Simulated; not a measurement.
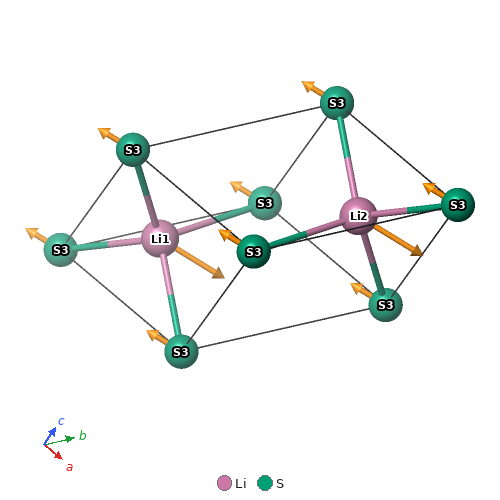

The system is Li₂S (Fm-3m, No. 225; 3 atoms in the cell); the picture shows the reference structure; orange arrows give the pattern of the mode. The energy is mapped over a normal mode and a strain (zone-centre modes of the 3-atom cell of this scan) (x, y and z along the cube axes). The first coordinate is: amplitude of mode 6 (332 cm⁻¹), largest displacement in the unstrained cell; the second: equal normal strain along x, y and z. Nothing is relaxed (the pattern is fixed in fractional coordinates). Grid: 11 × 7 points; 42 points were computed and 35 follow by symmetry. Points are written as (first, second). Energies are in meV per cell, from the lowest grid point. These are results of an electronic-structure code, DFT r2SCAN, scalar-relativistic, plane waves, PAW, not measurements. Settings: cutoff 520 eV, k-mesh 8×8×8, gaussian smearing 0.05 eV, no spin polarisation.

Its coordinates:

```xyz
3
Lattice="0.0000 2.8453 2.8453 2.8453 0.0000 2.8453 2.8453 2.8453 0.0000" Properties=species:S:1:pos:R:3 pbc="T T T"
Li    1.4226    1.4226    1.4226
Li    4.2679    4.2679    4.2679
S     0.0000    0.0000    0.0000
```

The input of one point:

```yaml
crystal:
  lattice:
    - [0.0, 2.8452833938, 2.8452833938]
    - [2.8452833938, 0.0, 2.8452833938]
    - [2.8452833938, 2.8452833938, 0.0]
  atoms:
    - { symbol: Li, position: [0.25, 0.25, 0.25] }
    - { symbol: Li, position: [0.75, 0.75, 0.75] }
    - { symbol: S, position: [0.0, 0.0, 0.0] }
basis:
  ecutwfc: 520.0
kpoints:
  mp_grid: { grid: [8, 8, 8] }
hamiltonian:
  xc: r2scan
scf:
  occupations: { method: gaussian, width: 0.05 }
output:
  forces: true
  stress: true
  eigenvalues: true
  write_density: true
  write_potential: true
  elf: true
  volumetric_format: npy
```

Range: amplitude of mode 6 (332 cm⁻¹), largest displacement in the unstrained cell from −0.193 to 0.193 Å; equal normal strain along x, y and z from −2.50 to 2.50 %.

> What will the energy surface look like?

The lowest grid point is at (0.000 Å, 0.00 %). No other kind of well shows on this grid. The highest grid point, (−0.193 Å, −2.50 %), lies 221 meV above the lowest. The gap on the k-mesh is 3.9 eV at the lowest point and runs from 3.7 to 3.9 eV over the map.

| second ↓, first → | −0.193 | −0.154 | −0.116 | −0.077 | −0.039 | 0.000 | 0.039 | 0.077 | 0.116 | 0.154 | 0.193 |
| --- | --- | --- | --- | --- | --- | --- | --- | --- | --- | --- | --- |
| 2.50 | 150 | 108 | 75 | 51 | 37 | 32 | 37 | 51 | 75 | 108 | 150 |
| 1.67 | 142 | 97 | 61 | 35 | 20 | 15 | 20 | 35 | 61 | 97 | 142 |
| 0.83 | 142 | 92 | 54 | 26 | 9 | 4 | 9 | 26 | 54 | 92 | 142 |
| 0.00 | 149 | 96 | 54 | 24 | 6 | 0 | 6 | 24 | 54 | 96 | 149 |
| −0.83 | 164 | 107 | 62 | 30 | 10 | 4 | 10 | 30 | 62 | 107 | 164 |
| −1.67 | 188 | 127 | 78 | 44 | 23 | 16 | 23 | 44 | 78 | 127 | 188 |
| −2.50 | 221 | 155 | 104 | 67 | 44 | 37 | 44 | 67 | 104 | 155 | 221 |

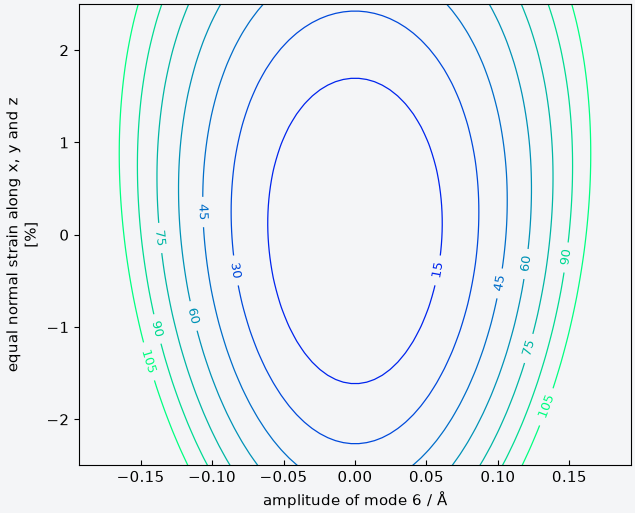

The picture shows contour lines labelled in meV (none above 105). Between grid points the surface is interpolated.

Time for the 42 points that were run: 5.2 min on 1 thread of Arm Neoverse V1 (shared host).
